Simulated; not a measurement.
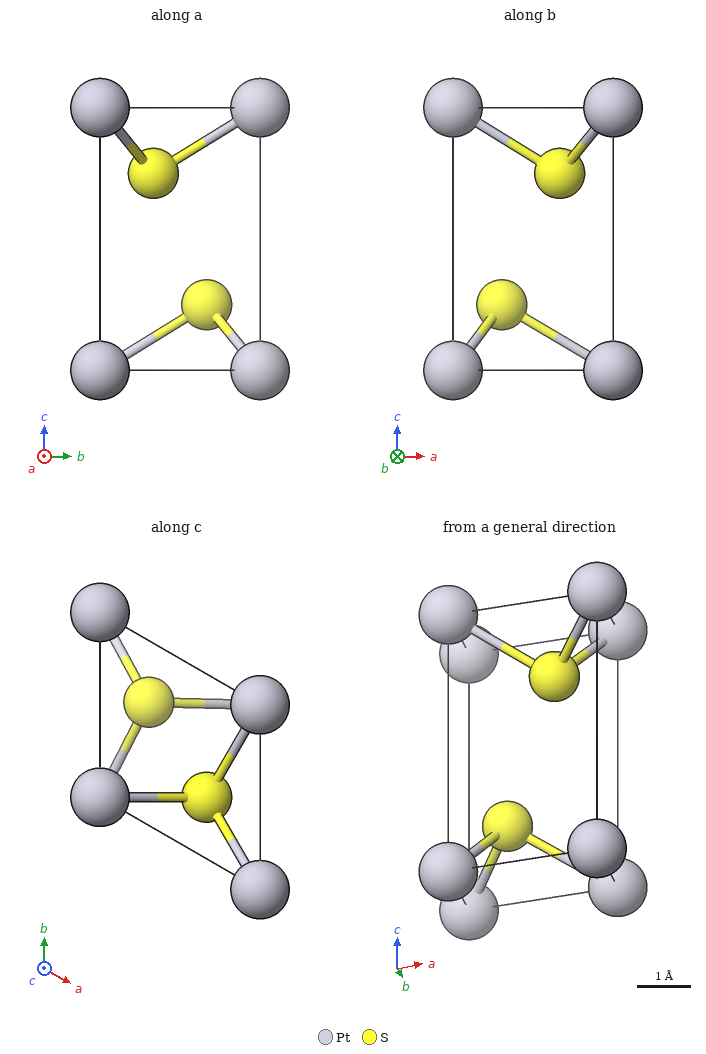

The image is a ball-and-stick drawing of a crystal, viewed along the a axis, along the b axis, along the c axis and from a general direction. One unit cell is framed, with atoms on its boundary repeated.

Cell constants: a = 3.54 Å, b = 3.54 Å, c = 5.04 Å, α = 90.00°, β = 90.00°, γ = 120.00°.

Connected in the drawing: Pt–S up to 2.98 Å (cut-off distances).

> Read off the composition.

PtS2. The cell holds 1 Pt, 2 S, counting shared atoms by their share.

> What surrounds each S atom?

Each S has three Pt in a trigonal pyramidal arrangement at about 2.3 to 2.5 Å.

> What extended units do the bonds make?

The contacts within bonding distance build PtS2 layers parallel to (001).

> From which higher-symmetry structure does this one deviate slightly?

It is a distorted form of a primitive hexagonal structure, space group P-3m1 (No. 164) within 0.25 Å: cadmium iodide (CdI₂, 1T) type.

The cell started as a structure as deposited in the Crystallography Open Database. The cell was then strained or its atoms displaced on purpose. An electronic-structure calculation with the program was run on it.

At this level of theory the run's own cell isn't at rest (forces up to 1.0 eV/Å), so its distances can differ from those at equilibrium, the more so the softer the solid.

The PBEsol single point behind this (3 atoms in its input) took 64 s (wall time) on one thread of Arm Neoverse V1, with a peak memory of 0.79 GiB. Launch command: `dft run input.yaml --threads 1 --pin off --max-ram 2560MiB --backend cpu --events-out ev --progress --plain --runs-dir out`. The host was shared, so the time is rough. The program was a development build.
